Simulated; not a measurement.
## WN2: single-point calculation

- system: WN2 (slab, 21 atoms in the cell)
- method: DFT PBE, spin-orbit coupling, plane waves, PAW

The structure derives from an entry of the Crystallography Open Database. The run did not end well. It belongs to a series of runs on one base structure; here: bands of the relaxed slab with spin-orbit coupling.

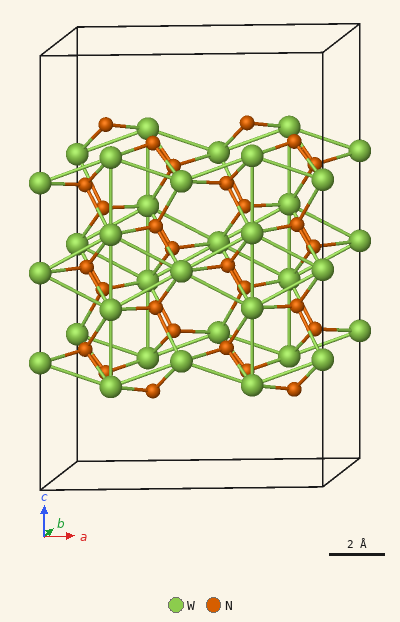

The structure as given in the input (ball-and-stick view of the 2 × 1 repeat of the cell, with the vacuum cut short, seen slightly off an axis). An atom can appear more than once, as a periodic image.

## What the run reported

```tsv
quantity	value
outcome	stopped at the time limit
hardware	4 threads of Arm Neoverse V1, 24 GiB of memory available, shared host
wall time	40 min (CPU time 2.7 h)
peak memory	8 GiB
```

## What went wrong

The run was cut off by its time limit, so the output is incomplete.

## Input
```yaml
crystal:
  lattice:
    - [5.226989736, 0.0, 0.0]
    - [1.742329912, 5.7177187278, 0.0]
    - [0.0, 0.0, 24.0534117934]
  atoms:
    - { symbol: W, position: [0.5, 0.0, 0.3210463227] }
    - { symbol: "N", position: [0.2453668209, 0.8359157175, 0.3065570147] }
    - { symbol: "N", position: [0.7546331791, 0.1640842825, 0.3065570147] }
    - { symbol: W, position: [0.0, 0.0, 0.3595411616] }
    - { symbol: "N", position: [0.7309582941, 0.8108986254, 0.3715733073] }
    - { symbol: "N", position: [0.2690417059, 0.1891013746, 0.3715733073] }
    - { symbol: W, position: [0.5, 0.0, 0.4414966958] }
    - { symbol: "N", position: [0.2263927245, 0.8323147055, 0.4364837527] }
    - { symbol: "N", position: [0.7736072755, 0.1676852945, 0.4364837527] }
    - { symbol: W, position: [0.0, 0.0, 0.5000002152] }
    - { symbol: "N", position: [0.7213227016, 0.8106884117, 0.4999997801] }
    - { symbol: "N", position: [0.2786772984, 0.1893115883, 0.4999997801] }
    - { symbol: W, position: [0.5, 0.0, 0.5585042253] }
    - { symbol: "N", position: [0.2263925161, 0.8323141585, 0.5635156555] }
    - { symbol: "N", position: [0.7736074839, 0.1676858415, 0.5635156555] }
    - { symbol: W, position: [0.0, 0.0, 0.6404592091] }
    - { symbol: "N", position: [0.7309577866, 0.8108998402, 0.6284265052] }
    - { symbol: "N", position: [0.2690422134, 0.1891001598, 0.6284265052] }
    - { symbol: W, position: [0.5, 0.0, 0.6789540104] }
    - { symbol: "N", position: [0.2453663759, 0.835915455, 0.6934430645] }
    - { symbol: "N", position: [0.7546336241, 0.164084545, 0.6934430645] }
basis:
  ecutwfc: 420
kpoints:
  mp_grid: { grid: [7, 6, 1] }
  band_path:
    path: [[0.5, 0, 0], [0, 0, 0], [0, 0.5, 0], [0.5, 0.5, 0], [0, 0, 0]]
    npoints: 12
hamiltonian:
  xc: pbe
scf:
  occupations: { method: gaussian, width: 0.05 }
  n_extra_bands: 96
output:
  forces: true
  eigenvalues: true
  populations: true
  fatbands: true
  write_density: true
  write_potential: true
  elf: true
  volumetric_format: npy
magnetization:
  noncollinear: true
  spin_orbit: true
efield:
  axis: 3
  dipole_correction: true
  ramp_width: 0.04
```

Run as:
```bash
dft run input.yaml --threads 4 --pin off --max-ram 9216MiB --backend cpu --events-out ev --progress --plain --runs-dir out
```

## What the program printed
```
scf.n_extra_bands = 96 over 168 filled bands (N_el = 168.0): the run solves 264 bands
Engine: dft, aarch64-unknown-linux-gnu
Pseudopotentials: kind: paw_fr
Pseudopotential: W, paw_fr, valence charge 14, recommended cutoff 420 eV (normal), W.paw#standard-fr
Pseudopotential: N, paw_fr, valence charge 5, recommended cutoff 420 eV (normal), N.paw#standard-fr
Functional definition: PBE
  parameter kappa = 0.804
  parameter beta = 0.06672455060314922
  exchange = pbe_x(kappa = kappa, mu = beta*pi^2/3)
  correlation = pbe_c(beta = beta)
non-collinear run that drives no moment, with spin-orbit: no starting moment large enough to seed its density (crystal.atoms[].spin), no starting occupations that ask for one, no magnetisation constraint and no magnetic field, so the semilocal B_xc is pinned to zero
Crystal: 21 atoms, lattice volume = 718.871 Å³
Basis set: ecut = 420 eV, 14003 PW (Γ), exchange–correlation on 72×80×324 points (8 copies of the dense FFT grid, shifted against one another)
Bands: 264, of which v1, the nominal top of the filled ones, is band 168 counted from 1 (167 counted from 0)
Symmetry: 2 space group operations + 2 with time reversal
k-points: 22 of 42
Projection manifold: j_resolved (fully-relativistic pseudo-atomic orbitals)
Non-local potential: W, projectors of the file, l = 0: 3, l = 1: 4, l = 2: 4, l = 3: 2
Non-local potential: N, projectors of the file, l = 0: 2, l = 1: 4, l = 2: 2
PAW form: soft (Blöchl's): semilocal exchange-correlation on the pseudo side does not see the compensation charge
PAW one-centre angular grid: W, 590 points (default); XC on 64 Gauss nodes
PAW one-centre angular grid: N, 110 points (default); XC on 64 Gauss nodes
Initial density: superposition of atomic densities (neutral atoms: chi_scale 0, normalization atom)
Initial wavefunctions: pseudopotential atomic-orbital guess
Functional: x = pbe(κ = 0.804, μ = 0.2195149727645171), c = pbe(β = 0.06672455060314922)
SCF iter   1: F=—  HF=-78269.925012 eV  |F-HF|=—  |Δ(HF+E_count)|=         —  Δρ=1.27e-1  dr2=1.47e2  dr2_m=0.00e0 (ungated)  ethr=3.10e-3  |M|=0.00e0 ∫|m|=0.00e0 μB  |m|>n=0.0e0 m-floor=0.0e0 τ_xc=0.0e0  β_m=0.30  p=0.000 e·Å  D=3.53e-11 V/Å  ΔV_dip=-0.00 eV  dr2_dipole=1.34e-7  V_vac-E_F(+/−)=8.19/8.19 eV  ⟨swp⟩=8.0  Hψ=31947  notcnv=0  defer=1040
efield: sawtooth ramp at fractional position 0.9800 (placed from the atoms, in the widest stretch of the axis that holds none; the zero of the levels goes with the place), width 0.0400; the density the first Hamiltonian is built on has a dipole p = 0.000 e·Å; the dipole correction subtracts the counter field D = 3.53e-11 V/Å, which shifts the + side's vacuum level by -0.00 eV against the − side's; the planar-averaged density in the ramp window peaks in size at 1.0e-6 e/Å³
preconditioner: auto → Resta (q_TF=auto, 2.141 Å⁻¹)  ε∞=2.2  [insulator: Δε(μ)=3.252 eV  Ē_g=13.205 eV  σ=0.050 eV  W_gap=1.00  n_scr=112 (ndim 8)  ℏωp=14.7 eV  f_vac=0.535  D(μ)=0.00/eV (n_scr^D=0)  ε∞_Penn≈2.2  vacuum switching on, ρ_ref=1.3e-2 e/Å³]
spin=Noncollinear: Resta preconditioning applied to the charge; magnetization (m_x, m_y, m_z) channels mix plain (no charge-response kernel on spin).
SCF iter   2: F=—  HF=-78238.441949 eV  |F-HF|=—  |Δ(HF+E_count)|=    3.15e1  Δρ=3.20e-2  dr2=7.38e0  dr2_m=0.00e0 (ungated)  ethr=3.10e-3  |M|=0.00e0 ∫|m|=0.00e0 μB  |m|>n=0.0e0 m-floor=0.0e0 τ_xc=0.0e0  β_m=0.31  p=0.000 e·Å  D=4.30e-5 V/Å  ΔV_dip=-0.00 eV  dr2_dipole=4.20e-7  V_vac-E_F(+/−)=6.80/6.80 eV  ⟨swp⟩=4.1  Hψ=12558  notcnv=0  defer=1982
SCF iter   3: F=—  HF=-78237.248240 eV  |F-HF|=—  |Δ(HF+E_count)|=    1.19e0  Δρ=2.21e-2  dr2=2.93e0  dr2_m=0.00e0 (ungated)  ethr=3.10e-3  |M|=0.00e0 ∫|m|=0.00e0 μB  |m|>n=0.0e0 m-floor=0.0e0 τ_xc=0.0e0  β_m=0.47  p=-0.000 e·Å  D=-3.01e-5 V/Å  ΔV_dip=0.00 eV  dr2_dipole=6.06e-7  V_vac-E_F(+/−)=5.76/5.76 eV  ⟨swp⟩=2.7  Hψ=6904  notcnv=0  defer=1954
SCF iter   4: F=—  HF=-78236.982875 eV  |F-HF|=—  |Δ(HF+E_count)|=   2.65e-1  Δρ=1.43e-2  dr2=3.30e0  dr2_m=0.00e0 (ungated)  ethr=1.75e-3  |M|=0.00e0 ∫|m|=0.00e0 μB  |m|>n=0.0e0 m-floor=0.0e0 τ_xc=0.0e0  β_m=0.42  p=0.001 e·Å  D=1.67e-4 V/Å  ΔV_dip=-0.00 eV  dr2_dipole=1.17e-5  V_vac-E_F(+/−)=5.73/5.73 eV  ⟨swp⟩=4.0  Hψ=7908  notcnv=0  defer=1960
SCF iter   5: F=—  HF=-78236.657258 eV  |F-HF|=—  |Δ(HF+E_count)|=   3.26e-1  Δρ=4.30e-3  dr2=1.24e-1  dr2_m=0.00e0 (ungated)  ethr=1.75e-3  |M|=0.00e0 ∫|m|=0.00e0 μB  |m|>n=0.0e0 m-floor=0.0e0 τ_xc=0.0e0  β_m=0.47  p=-0.001 e·Å  D=-1.57e-4 V/Å  ΔV_dip=0.00 eV  dr2_dipole=1.16e-5  V_vac-E_F(+/−)=4.85/4.85 eV  ⟨swp⟩=2.9  Hψ=7303  notcnv=0  defer=1948
SCF iter   6: F=—  HF=-78236.649877 eV  |F-HF|=—  |Δ(HF+E_count)|=   7.38e-3  Δρ=2.05e-3  dr2=3.21e-2  dr2_m=0.00e0 (ungated)  ethr=7.37e-5  |M|=0.00e0 ∫|m|=0.00e0 μB  |m|>n=0.0e0 m-floor=0.0e0 τ_xc=0.0e0  β_m=0.48  p=0.002 e·Å  D=4.19e-4 V/Å  ΔV_dip=-0.01 eV  dr2_dipole=7.03e-5  V_vac-E_F(+/−)=4.95/4.96 eV  ⟨swp⟩=3.0  Hψ=6845  notcnv=0  defer=1944
SCF iter   7: F=—  HF=-78236.650339 eV  |F-HF|=—  |Δ(HF+E_count)|=   4.63e-4  Δρ=6.94e-4  dr2=5.69e-3  dr2_m=0.00e0 (ungated)  ethr=1.91e-5  |M|=0.00e0 ∫|m|=0.00e0 μB  |m|>n=0.0e0 m-floor=0.0e0 τ_xc=0.0e0  β_m=0.43  p=-0.004 e·Å  D=-1.11e-3 V/Å  ΔV_dip=0.03 eV  dr2_dipole=5.63e-4  V_vac-E_F(+/−)=4.93/4.90 eV  ⟨swp⟩=2.0  Hψ=6051  notcnv=0  defer=1944
SCF iter   8: F=—  HF=-78236.650077 eV  |F-HF|=—  |Δ(HF+E_count)|=   2.62e-4  Δρ=3.91e-4  dr2=2.38e-3  dr2_m=0.00e0 (ungated)  ethr=3.39e-6  |M|=0.00e0 ∫|m|=0.00e0 μB  |m|>n=0.0e0 m-floor=0.0e0 τ_xc=0.0e0  β_m=0.45  p=0.005 e·Å  D=1.31e-3 V/Å  ΔV_dip=-0.03 eV  dr2_dipole=7.58e-4  V_vac-E_F(+/−)=4.89/4.92 eV  ⟨swp⟩=2.0  Hψ=5795  notcnv=0  defer=1944
SCF iter   9: F=—  HF=-78236.650153 eV  |F-HF|=—  |Δ(HF+E_count)|=   7.59e-5  Δρ=3.05e-4  dr2=1.59e-3  dr2_m=0.00e0 (ungated)  ethr=1.42e-6  |M|=0.00e0 ∫|m|=0.00e0 μB  |m|>n=0.0e0 m-floor=0.0e0 τ_xc=0.0e0  β_m=0.38  p=-0.004 e·Å  D=-1.03e-3 V/Å  ΔV_dip=0.02 eV  dr2_dipole=4.97e-4  V_vac-E_F(+/−)=4.91/4.88 eV  ⟨swp⟩=2.0  Hψ=5453  notcnv=0  defer=1944
SCF iter  10: F=—  HF=-78236.650077 eV  |F-HF|=—  |Δ(HF+E_count)|=   7.55e-5  Δρ=1.67e-4  dr2=2.27e-4  dr2_m=0.00e0 (ungated)  ethr=9.45e-7  |M|=0.00e0 ∫|m|=0.00e0 μB  |m|>n=0.0e0 m-floor=0.0e0 τ_xc=0.0e0  β_m=0.39  p=-0.001 e·Å  D=-2.50e-4 V/Å  ΔV_dip=0.01 eV  dr2_dipole=2.69e-5  V_vac-E_F(+/−)=4.89/4.89 eV  ⟨swp⟩=2.0  Hψ=5044  notcnv=0  defer=1944
SCF iter  11: F=—  HF=-78236.650091 eV  |F-HF|=—  |Δ(HF+E_count)|=   1.33e-5  Δρ=1.02e-4  dr2=7.41e-5  dr2_m=0.00e0 (ungated)  ethr=1.35e-7  |M|=0.00e0 ∫|m|=0.00e0 μB  |m|>n=0.0e0 m-floor=0.0e0 τ_xc=0.0e0  β_m=0.35  p=-0.000 e·Å  D=-1.82e-5 V/Å  ΔV_dip=0.00 eV  dr2_dipole=3.65e-7  V_vac-E_F(+/−)=4.89/4.89 eV  ⟨swp⟩=2.0  Hψ=6215  notcnv=0  defer=1944
SCF iter  12: F=—  HF=-78236.650452 eV  |F-HF|=—  |Δ(HF+E_count)|=   3.61e-4  Δρ=3.49e-5  dr2=7.33e-6  dr2_m=0.00e0 (ungated)  ethr=4.41e-8  |M|=0.00e0 ∫|m|=0.00e0 μB  |m|>n=0.0e0 m-floor=0.0e0 τ_xc=0.0e0  β_m=0.43  p=-0.000 e·Å  D=-1.09e-5 V/Å  ΔV_dip=0.00 eV  dr2_dipole=2.38e-7  V_vac-E_F(+/−)=4.88/4.88 eV  ⟨swp⟩=3.0  Hψ=8696  notcnv=0  defer=1944
SCF iter  13: F=—  HF=-78236.650455 eV  |F-HF|=—  |Δ(HF+E_count)|=   2.81e-6  Δρ=1.51e-5  dr2=3.60e-6  dr2_m=0.00e0 (ungated)  ethr=4.36e-9  |M|=0.00e0 ∫|m|=0.00e0 μB  |m|>n=0.0e0 m-floor=0.0e0 τ_xc=0.0e0  β_m=0.36  p=0.000 e·Å  D=1.52e-5 V/Å  ΔV_dip=-0.00 eV  dr2_dipole=1.27e-8  V_vac-E_F(+/−)=4.88/4.88 eV  ⟨swp⟩=2.0  Hψ=6060  notcnv=0  defer=1944
SCF iter  14: F=—  HF=-78236.650455 eV  |F-HF|=—  |Δ(HF+E_count)|=   1.06e-7  Δρ=6.77e-6  dr2=2.73e-7  dr2_m=0.00e0 (ungated)  ethr=2.14e-9  |M|=0.00e0 ∫|m|=0.00e0 μB  |m|>n=0.0e0 m-floor=0.0e0 τ_xc=0.0e0  β_m=0.39  p=0.000 e·Å  D=1.38e-5 V/Å  ΔV_dip=-0.00 eV  dr2_dipole=3.27e-9  V_vac-E_F(+/−)=4.88/4.88 eV  ⟨swp⟩=2.0  Hψ=5664  notcnv=0  defer=1944
SCF iter  15: F=-78236.650455 eV  HF=-78236.650455 eV  |F-HF|=1.67e-8  |Δ(HF+E_count)|=   5.25e-8  Δρ=3.64e-6  dr2=4.50e-8  dr2_m=0.00e0 (ungated)  ethr=5.95e-11  |M|=0.00e0 ∫|m|=0.00e0 μB  |m|>n=0.0e0 m-floor=0.0e0 τ_xc=0.0e0  p=0.000 e·Å  D=1.05e-5 V/Å  ΔV_dip=-0.00 eV  dr2_dipole=1.70e-11  V_vac-E_F(+/−)=4.88/4.88 eV  ⟨swp⟩=28.7  Hψ=62873  notcnv=0
SCF 1 converged in 15 iterations: F = -78236.650455 eV  dr2 = 4.50e-8
  greatest PAW one-centre occupation: 1.000 electrons in one spin orbital (limit 2), on the W atom at site 9 (counted from 0), in its partial waves of l = 0
```

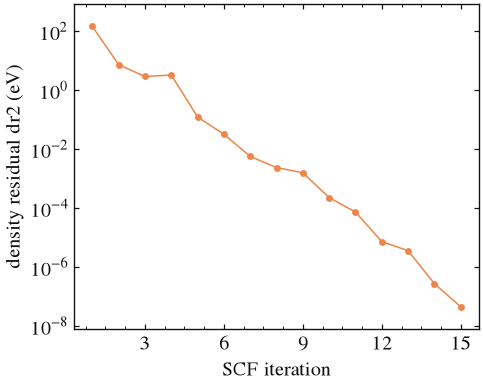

Convergence of the self-consistent field: density residual dr2 against the SCF iteration. The run ended after 15 iterations.

```
NSCF: frozen V_eff on 49 k-points
efield: sawtooth ramp at fractional position 0.9800 (kept from the solve that this one continues, or follows in the run), width 0.0400; the density the first Hamiltonian is built on has a dipole p = 0.000 e·Å; the dipole correction subtracts the counter field D = 1.05e-5 V/Å, which shifts the + side's vacuum level by -0.00 eV against the − side's; the planar-averaged density in the ramp window peaks in size at 9.1e-7 e/Å³
```
